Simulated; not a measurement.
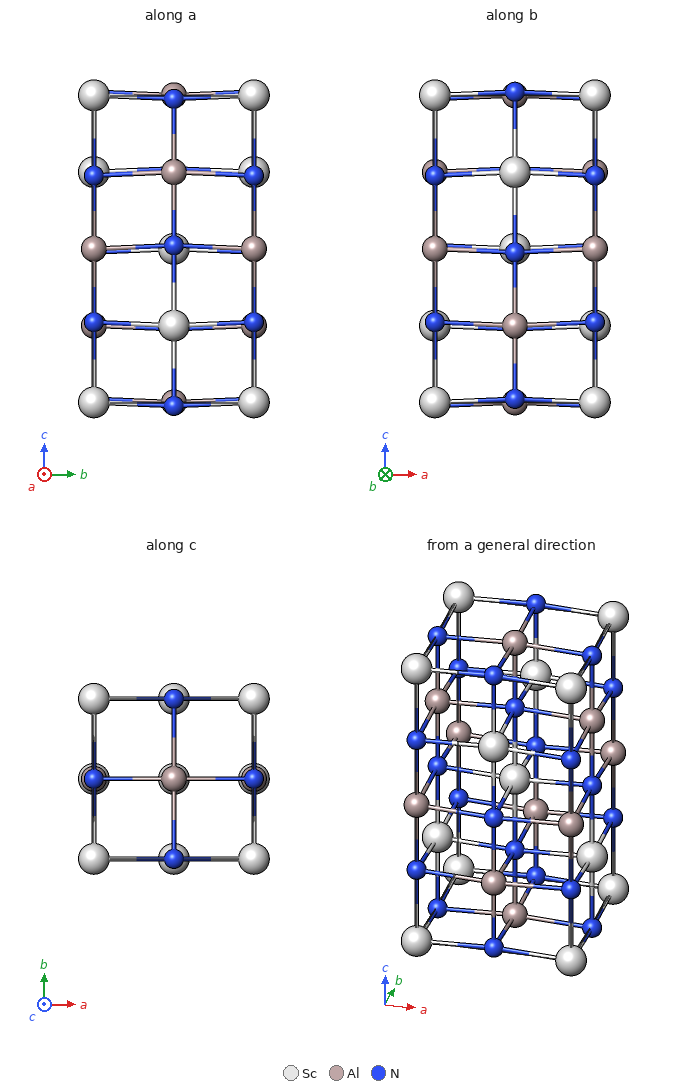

Drawn in the ball-and-stick manner and seen along the a axis, along the b axis, along the c axis and from a general direction. The conventional unit cell is outlined; an atom on or near a face, edge or corner is repeated at each equivalent position.

Connected in the drawing: Al–N up to 2.50 Å, N–Sc up to 2.74 Å (cut-off distances).

Question: Which compound is drawn?

Answer: ScAlN$_{2}$. The cell holds 4 Sc, 4 Al, 8 N, counting shared atoms by their share.

Question: State the lattice type.

Answer: Body-centred tetragonal.

Question: Give the space group.

Answer: I4_1/amd (No. 141), with Sc on 4a, Al on 4b and N on 8e.

Question: What is the coordination of N?

Answer: Each N has three Al and three Sc in a distorted octahedral arrangement.

Question: What is the topology of the bonding, in broad terms?

Answer: The bonds build a three-dimensional framework.

The starting point was a structure listed in the Materials Project. Earlier steps of the study, as a rule a relaxation of our own, may have changed the cell and positions, so they can lie some per cent off the listed ones. It was run through an electronic-structure code as a DFT input.

Timing: the PBEsol phonon run behind this took 2 min of wall time on 2 threads of Intel Xeon Platinum 8488C (Sapphire Rapids), with a peak memory of 0.91 GiB. Command: `dft run input.yaml --threads 2 --pin off --max-ram 5120MiB --backend cpu --events-out ev --progress --plain --runs-dir out`. The host was shared, so the time is rough. The program was a development build.
